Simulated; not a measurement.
## Energy of TiCo along a strain of the cell

System: TiCo (2 atoms in the cell).
Method: Kohn-Sham DFT of a periodic cell, PBEsol, all-electron LAPW, scalar-relativistic, spin-polarised.

The 5 runs differ only in the geometry, by a strain of the cell at fixed fractional positions. Against run 3, the strain is εxy = η. The structure derives from a Materials Project entry.

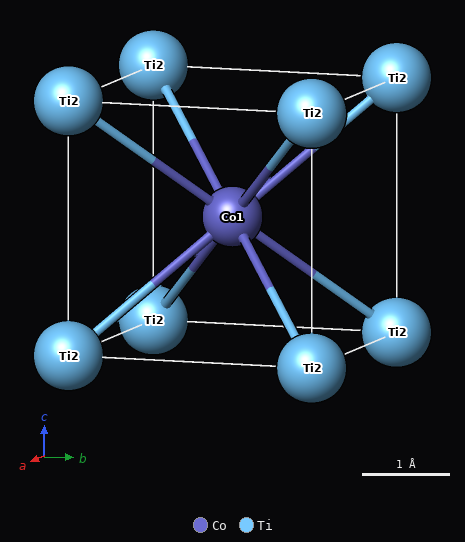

Figure 1. The structure of run 3 (ball-and-stick view of the cell of the calculation, seen slightly off an axis; atoms are numbered from 1 in the order of the input).

## Input of run 3
```yaml
crystal:
  lattice:
    - [2.98611099, 0.0, 0.0]
    - [0.0, 2.98611099, 0.0]
    - [0.0, 0.0, 2.98611099]
  atoms:
    - { symbol: Co, position: [0.5, 0.5, 0.5], spin: 2.0 }
    - { symbol: Ti, position: [0.0, 0.0, 0.0], spin: 1.0 }
kpoints:
  mp_grid: { grid: [9, 9, 9] }
scf:
  occupations: { method: fermi_dirac, width: 0.05 }
hamiltonian:
  xc: pbesol
  pseudopotentials: { kind: all_electron, lapw: { basis_error: 0.001 } }
magnetization:
  spin_polarized: true
output:
  forces: true
  stress: true
  eigenvalues: true
```

Command:
```bash
dft run input.yaml --threads 2 --pin off --max-ram 6144MiB --backend cpu --events-out ev --progress --plain --runs-dir out
```

Run 2 differs from it as follows:
```diff
-    - [2.98611099, 0.0, 0.0]
-    - [0.0, 2.98611099, 0.0]
+    - [2.98611099, -0.0298611099, 0.0]
+    - [-0.0298611099, 2.98611099, 0.0]
```

## Results, with one run withheld

```tsv
run	strain parameter η (%)	free energy per atom, from the lowest run given (meV)	pressure (GPa)
1	−2.0000	3.42	−7.98
2	−1.0000	?	?
3	0.0000	0.00	−8.09
4	1.0000	0.85	−8.06
5	2.0000	3.42	−7.98
```

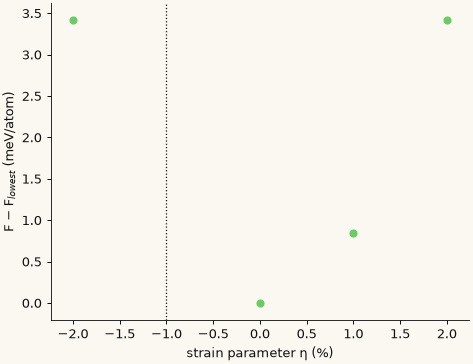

Figure 2. Free energy per atom of the runs given; the dotted line marks run 2.

What should run 2 give?

A quadratic polynomial in the coordinate, fitted to the 4 runs given, misses them by under 0.01 meV per atom. With x = η − 0.2500, it reads F = 0.051193 + 0.42736 x + 0.85545 x² (meV per atom). At run 2 it gives 0.85 meV per atom, and the run itself gives 0.85. The fit has its minimum at η = 0.0002 %.

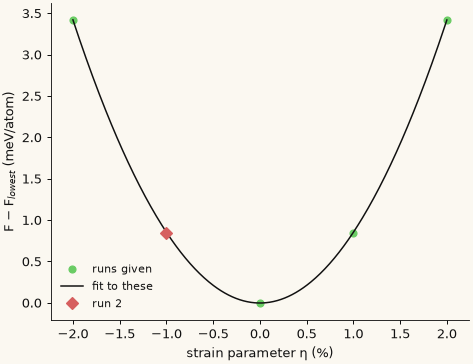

Figure 3. The fit and the withheld run.

## Output, shortened to warnings, some set-up lines, iterations and results (run 2)
```
Basis set: ecut = 282.8361522224927 eV, 265 PW (Γ), exchange–correlation at level 2
Symmetry: 8 space group operations
k-points: 125 of 729
Initial density: superposition of atomic densities (chi_scale 0.1, normalization cell)
[...]
SCF iter   1: F=—  HF=-61092.988645 eV  |F-HF|=—  |Δ(HF+E_count)|=         —  Δρ=5.16e-2 (↑5.04e-2 ↓5.16e-2)  dr2=8.13e-1  dr2_m=5.20e-1  M=0.839 μB ∫|m|=0.866 μB  β_m=0.30  …
SCF iter   2: F=—  HF=-61092.815549 eV  |F-HF|=—  |Δ(HF+E_count)|=   1.73e-1  Δρ=3.44e-2 (↑3.44e-2 ↓3.34e-2)  dr2=1.94e-1  dr2_m=2.52e-1  M=0.831 μB ∫|m|=0.888 μB  β_m=0.55  …
SCF iter   3: F=—  HF=-61093.015275 eV  |F-HF|=—  |Δ(HF+E_count)|=   2.00e-1  Δρ=2.91e-2 (↑1.95e-2 ↓2.91e-2)  dr2=8.29e-1  dr2_m=4.27e-2  M=0.512 μB ∫|m|=0.645 μB  β_m=0.45  …
SCF iter   4: F=—  HF=-61092.803959 eV  |F-HF|=—  |Δ(HF+E_count)|=   2.11e-1  Δρ=4.69e-3 (↑2.56e-3 ↓4.69e-3)  dr2=6.97e-3  dr2_m=9.05e-4  M=0.714 μB ∫|m|=0.863 μB  β_m=0.40  …
SCF iter   5: F=—  HF=-61092.803641 eV  |F-HF|=—  |Δ(HF+E_count)|=         —  Δρ=2.40e-3 (↑1.39e-3 ↓2.40e-3)  dr2=8.00e-4  dr2_m=5.85e-4  M=0.695 μB ∫|m|=0.851 μB  β_m=0.60  …
SCF iter   6: F=—  HF=-61092.807351 eV  |F-HF|=—  |Δ(HF+E_count)|=   3.71e-3  Δρ=1.10e-3 (↑2.96e-4 ↓1.10e-3)  dr2=2.62e-4  dr2_m=1.10e-4  M=0.713 μB ∫|m|=0.873 μB  β_m=0.80  …
SCF iter   7: F=—  HF=-61092.807837 eV  |F-HF|=—  |Δ(HF+E_count)|=   4.86e-4  Δρ=3.73e-4 (↑1.95e-4 ↓3.73e-4)  dr2=1.41e-5  dr2_m=1.95e-5  M=0.720 μB ∫|m|=0.890 μB  β_m=0.90  …
SCF iter   8: F=—  HF=-61092.807898 eV  |F-HF|=—  |Δ(HF+E_count)|=   6.11e-5  Δρ=1.16e-4 (↑1.16e-4 ↓8.12e-5)  dr2=1.57e-5  dr2_m=3.07e-7  M=0.730 μB ∫|m|=0.907 μB  β_m=0.95  …
SCF iter   9: F=—  HF=-61092.807903 eV  |F-HF|=—  |Δ(HF+E_count)|=   5.11e-6  Δρ=2.15e-5 (↑6.78e-6 ↓2.15e-5)  dr2=3.29e-7  dr2_m=1.85e-8  M=0.733 μB ∫|m|=0.911 μB  β_m=0.98  …
SCF iter  10: F=—  HF=-61092.807903 eV  |F-HF|=—  |Δ(HF+E_count)|=   1.91e-7  Δρ=4.83e-6 (↑3.27e-6 ↓4.83e-6)  dr2=4.12e-9  dr2_m=3.55e-9  M=0.733 μB ∫|m|=0.911 μB  β_m=0.92  …
SCF iter  11: F=-61092.807903 eV  HF=-61092.807903 eV  |F-HF|=1.73e-9  |Δ(HF+E_count)|=   2.61e-9  Δρ=1.01e-6 (↑5.14e-7 ↓1.01e-6)  dr2=3.86e-10  dr2_m=9.40e-11  M=0.733 μB …
SCF 1 converged in 11 iterations: F = -61092.807903 eV  dr2 = 3.86e-10
SCF converged after 11 iterations
Magnetization: 0.7330 μB (14.8665 up, 14.1335 down)
Absolute magnetization: 0.9110 μB (∫|ρ↑−ρ↓|)
Spin contamination: 0.0539 ħ² per cell (⟨S²⟩ above its minimum at these occupations)
Per-site moments (μB) at R_I (Å): [(0.8155467597723014, 1.2910547107231336), (-0.03489614519663675, 1.2777818335673252)]
Free energy (F): -61092.807903 eV
Harris-Foulkes:  -61092.807903 eV  (|F-HF|=1.73e-9)
Internal energy: -61092.789681 eV  (E = F + TS)
E sigma→0 (E₀):  -61092.798792 eV
Entropy (-TS):   -0.018222 eV (-9.111 meV/atom)
Fermi energy:    16.951176 eV
--- Per-component energies (eV) ---
  E_band       = -393.437759
  E_kinetic    = 61869.047392
  E_xc         = -2712.184963
  E_electrostatic = -120249.652111  (all electrons and nuclei)
  E_smearing   = -0.018222  (= −TS)
  E_closure    = 0.000000  (closes the sum)
  E_atoms      = -61075.794362  (free atoms, spherical and without spin; not in F)
  Σ components = -61092.807903   (vs F -61092.807903, Δ=0.00e0)
  Basis errors (estimates in eV, not in F): energy 2.1e-4 per atom: plane waves 1.7e-4 (9.2e-5 summed), levels above the bands 1.8e-67, relativity 5.7e-9, radial functions 3.7e-5, core shells 9.0e-7; eigenvalues (radial functions only) 1.5e-6; not estimated: angular momenta, meshes, grids; target …
--- Forces (eV/Å), atoms counted from 1 ---
  atom   1  Co    -0.00000000     0.00000000     0.00000000
  atom   2  Ti    -0.00000000     0.00000000     0.00000000
  max |Σ_I F_I| component: 1.22e-29 eV/Å
--- Stress (GPa, compression-positive) ---
       -8.047260       1.095984       0.000000
        1.095984      -8.047260      -0.000000
        0.000000      -0.000000      -8.086297
  P = ⅓ Tr σ = -8.0603 GPa (-80.603 kbar)
```

Run times: 5 timed runs behind this (PBEsol single point; inputs of 2 atoms) took 9.7 to 30 s of wall time each (median 28 s), on 2 threads of Arm Neoverse V2. The hosts were shared with other jobs. The program was a development build.
